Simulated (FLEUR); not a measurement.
# A series of single points on Ag

System: Ag (Fm-3m, 1 atom in the cell).
Method: Kohn-Sham DFT of a periodic cell, PBE, all-electron, no spin polarisation (FLEUR MaX-R8.1 (later development tree)).

The 5 runs differ only in the geometry, by an even scaling of the cell at fixed fractional positions. The structure derives from an entry of the Crystallography Open Database.

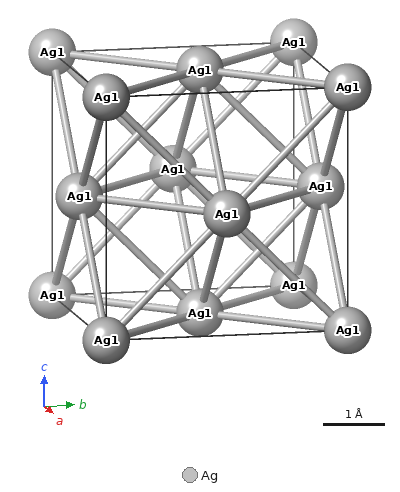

Figure 1. The structure of run 3 (ball-and-stick view of the cell 4 times as large as that of the calculation, set on its symmetry axes, seen slightly off an axis; atoms are numbered from 1 in the order of the input).

## Input of run 3
```
<?xml version="1.0" encoding="UTF-8" standalone="no"?>
<fleurInput fleurInputVersion="0.39">
   <comment>
      Ag                                                                                                  
   </comment>
   <calculationSetup>
      <cutoffs Kmax="3.5" Gmax="17.5" GmaxXC="17.5" numbands="0"/>
      <scfLoop itmax="60" minDistance="0.00001" maxIterBroyd="15" imix="Anderson" alpha="0.05" precondParam="0.0" spinf="2.0" sdNocoIR="T"/>
      <coreElectrons ctail="T" frcor="F" kcrel="0" coretail_lmax="0"/>
      <xcFunctional name="pbe" relativisticCorrections="F"/>
      <magnetism jspins="1"/>
      <soc l_soc="F" theta="0.0" phi="0.0" spav="F"/>
      <expertModes spex="0" secvar="F"/>
      <geometryOptimization l_f="F" forcealpha="1.0" forcemix="BFGS" epsdisp="0.00001" epsforce="0.00001"/>
      <ldaU l_linMix="F" mixParam="0.05" spinf="1.0"/>
   </calculationSetup>
   <cell>
      <bzIntegration valenceElectrons="19.0" mode="hist" fermiSmearingEnergy="0.00183747">
         <kPointListSelection listName="default-1"/>
         <!-- k-points included here -->
         <xi:include xmlns:xi="http://www.w3.org/2001/XInclude" href="kpts.xml"> </xi:include>
      </bzIntegration>
      <!-- symmetry operations included here -->
      <xi:include xmlns:xi="http://www.w3.org/2001/XInclude" href="sym.xml"> </xi:include>
      <bulkLattice scale="1.0000000000">
         <bravaisMatrix>
            <row-1>    0.0000000000000000     3.8602380410266495     3.8602380410266495</row-1>
            <row-2>    3.8602380410266495     0.0000000000000000     3.8602380410266495</row-2>
            <row-3>    3.8602380410266495     3.8602380410266495     0.0000000000000000</row-3>
         </bravaisMatrix>
      </bulkLattice>
   </cell>
   <atomSpecies>
      <species name="Silver (Ag)" element="Ag" atomicNumber="47">
         <mtSphere radius="2.48" gridPoints="837" logIncrement="0.015"/>
         <atomicCutoffs lmax="9" lnonsphr="7"/>
         <electronConfig flipSpins="F">
            <coreConfig>(1s1/2) (2s1/2) (2p1/2) (2p3/2) (3s1/2) (3p1/2) (3p3/2) (3d3/2) (3d5/2)</coreConfig>
            <valenceConfig>(4s1/2) (4p1/2) (4p3/2) (5s1/2) (4d3/2) (4d5/2)</valenceConfig>
            <stateOccupation state="(5s1/2)" spinUp="0.500000" spinDown="0.500000"/>
         </electronConfig>
         <energyParameters s="5" p="5" d="4" f="4"/>
         <lo type="SCLO" l="0" n="4" eDeriv="0"/>
         <lo type="SCLO" l="1" n="4" eDeriv="0"/>
         <lo type="SCLO" l="1" n="4" eDeriv="1"/>
         <lo type="SCLO" l="2" n="4" eDeriv="2"/>
         <lo type="SCLO" l="3" n="4" eDeriv="2"/>
      </species>
   </atomSpecies>
   <atomGroups>
      <atomGroup species="Silver (Ag)">
         <relPos label="                   1">.0000000000 .0000000000 .0000000000</relPos>
         <force calculate="T" relaxXYZ="TTT"/>
      </atomGroup>
   </atomGroups>
   <output dos="F" band="F" slice="F">
      <checks vchk="F" cdinf="F"/>
      <bandDOS minEnergy="-.5*Htr" maxEnergy="0.5*Htr" sigma="0.015" storeEVData="T"/>
      <vacuumDOS vacdos="F" integ="F" star="F" nstars="0" locx1="0.0" locy1="0.0" locx2="0.0" locy2="0.0" nstm="0" tworkf="0.0"/>
      <unfoldingBand unfoldBand="F" supercellX="1" supercellY="1" supercellZ="1"/>
      <plotting iplot="0" polar="F">
         <plot TwoD="T" vec1="  1.0  0.0  0.0" vec2="  0.0  1.0  0.0" vec3="  0.0  0.0  1.0" zero="  0.0  0.0  0.0" file="plot"/>
      </plotting>
      <chargeDensitySlicing numkpt="0" minEigenval="0.0" maxEigenval="0.0" nnne="0" pallst="F"/>
      <specialOutput eonly="F"/>
      <moessbauerParams electricFieldGradient="T" isomerShift="T" coreHyperfine="T" valenceHyperfine="T"/>
      <magneticCircularDichroism mcd="F" energyLo="-10.0" energyUp="0.0"/>
   </output>
  <!-- We include the file relax.xml here to enable relaxations (see documentation) -->
  <xi:include xmlns:xi="http://www.w3.org/2001/XInclude" href="relax.xml"> <xi:fallback/> </xi:include>
</fleurInput>
```

Command:
```bash
inpgen -f crystal.txt -profile veryFastHighL; fleur_MPI
```

Run 2 has the same physical settings and fractional positions; its lattice vectors (Å) are:
```
   0.000000    2.015142    2.015142
   2.015142    0.000000    2.015142
   2.015142    2.015142    0.000000
```

## Results, with one run withheld

| run | volume per atom (Å³) | free energy per atom, from the lowest run given (meV) |
| --- | --- | --- |
| 1 | 16.025 | 58.31 |
| 2 | 16.366 | ? |
| 3 | 17.048 | 7.68 |
| 4 | 17.730 | 0.00 |
| 5 | 18.071 | 2.35 |

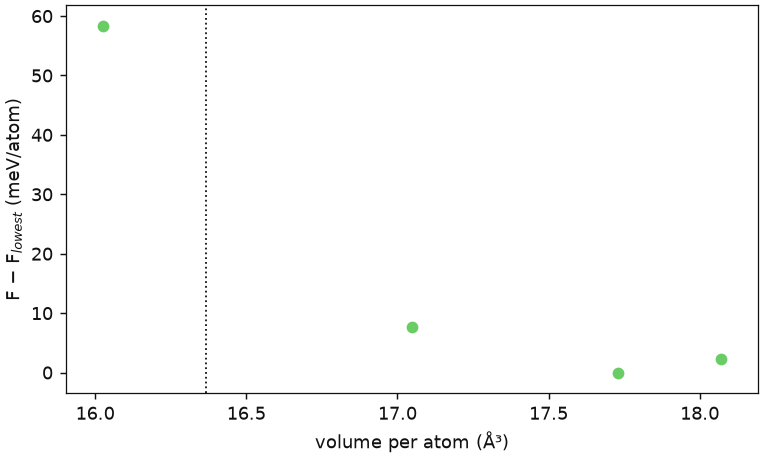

Figure 2. Free energy per atom of the runs given; the dotted line marks run 2.

What should run 2 give?

A quadratic polynomial in V^(−2/3) (the Birch–Murnaghan form), fitted to the 4 runs given, misses them by at most 0.08 meV per atom. With x = V^(−2/3) − 0.15015 Å⁻², it reads F = 4.6233 + 3315.2 x + 5.8037e+05 x² (meV per atom). At run 2 it gives 35.56 meV per atom, and the run itself gives 36.33. The fit has its minimum at 17.690 Å³ per atom, where V d²F/dV² gives 101 GPa: the bulk modulus at this level, since symmetry fixes the shape and the positions.

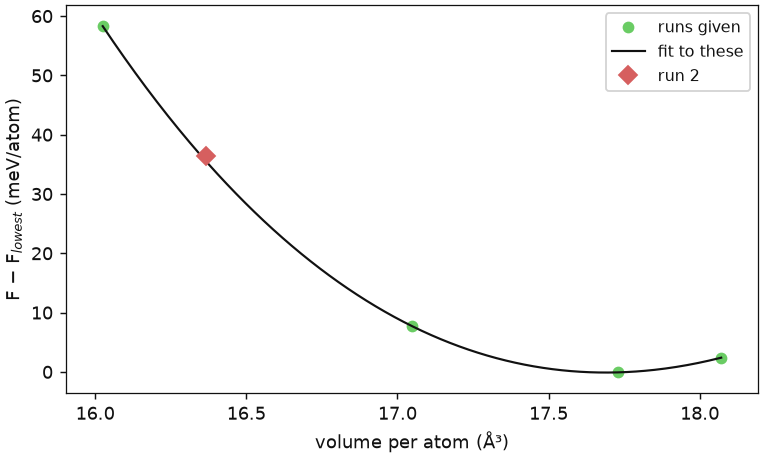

Figure 3. The fit and the withheld run.

## Output (run 2)
```
Welcome to FLEUR        (www.flapw.de)
      MaX-Release 8.1          (www.max-centre.eu)

 ========== k-point set info ==========
 Selected k-point list: default-1
 k-point list type: mesh
 11 x 11 x 11
 Number of k points: 56

 ------------Calculation Setup---------------------------
 Number of MPI-tasks      :            1
 Number of PE/node        :            1
 Number of OMP-threads    :            1
 Most efficient MPI parallelization for:
           1           2           4           7           8          14          28          56
 Additional eigenvalue parallelization possible
 Number of basis functions:          119
 Approximate size of matrices (H+S) per k-point:         0.000 GB
 --------------------------------------------------------

 Iteration:     1   Distance:      11.25719728 me/bohr^3

 Iteration:     2   Distance:       9.66656159 me/bohr^3

 Iteration:     3   Distance:       3.93821962 me/bohr^3

 Iteration:     4   Distance:       1.91829850 me/bohr^3

 Iteration:     5   Distance:       1.41113197 me/bohr^3

 Iteration:     6   Distance:       0.19073097 me/bohr^3

 Iteration:     7   Distance:       0.10864914 me/bohr^3

 Iteration:     8   Distance:       0.00575955 me/bohr^3

 Iteration:     9   Distance:       0.00440138 me/bohr^3

 Iteration:    10   Distance:       0.00064667 me/bohr^3

 Iteration:    11   Distance:       0.00004825 me/bohr^3

 Iteration:    12   Distance:       0.00002519 me/bohr^3

 Iteration:    13   Distance:       0.00000035 me/bohr^3

 ********************************************************************
 Run finished successfully
 Stop message:
   all done
 ********************************************************************
```

Cost: 5 timed runs behind this (PBE equation of state) took 7.4 to 8 s of wall time each (median 7.8 s), on one thread of Arm Neoverse V2. The hosts were shared, so the times are rough.
